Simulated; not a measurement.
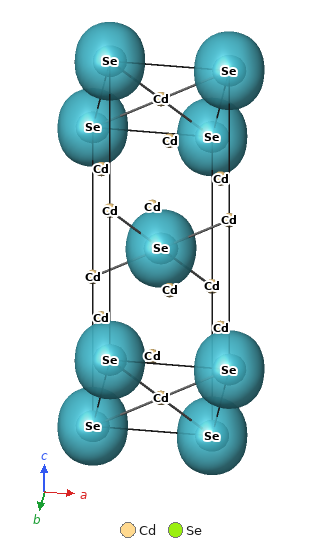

Figure. Cd$_{3}$Se. Isosurface of the electron localisation function at 0.65 (cyan), seen at an oblique angle. Only the valence region is drawn (cores and ρ < 0.01 e/Å³ removed). Sticks mark near contacts.

Space group I4/mmm; a cell that goes back to a database of computed crystals (as listed there, or changed since), not necessarily the ambient phase.

The calculation used an electronic-structure code, Kohn-Sham DFT of a periodic cell, PBE, built-in PAW.

```
CELL_PARAMETERS angstrom
4.02674 0.00000 0.00000
0.00000 4.02674 0.00000
0.00000 0.00000 12.00962
ATOMIC_POSITIONS crystal
Cd 0.00000 0.00000 0.50000
Cd 0.50000 0.50000 0.00000
Cd 0.50000 0.00000 0.25000
Cd 0.00000 0.50000 0.75000
Cd 0.00000 0.50000 0.25000
Cd 0.50000 0.00000 0.75000
Se 0.00000 0.00000 0.00000
Se 0.50000 0.50000 0.50000
```

> Identify the bonds, lone pairs and shells in this picture.

The ELF exceeds this value in two regions wrapped around Se (the valence shell of each), counted in one cell of 8 atoms. Regions shared between cells count once.

Values along some short contacts:
Cd–Se (2.85 Å): the ELF is about 0.30 at the midpoint and 0.15 at its lowest between the atoms.

> Does the calculation make it a metal, or give it a gap?

It is metallic or semimetallic at this level of theory: no gap opens.

The PBE single point behind this (4 atoms in its input) took 13 s on 2 threads of Arm Neoverse V2, with a peak memory of 0.56 GiB. Launch command: `dft run input.yaml --threads 2 --pin off --max-ram 5120MiB --backend cpu --events-out ev --progress --plain --runs-dir out`. The host was shared, so the time is rough. The program was a development build.
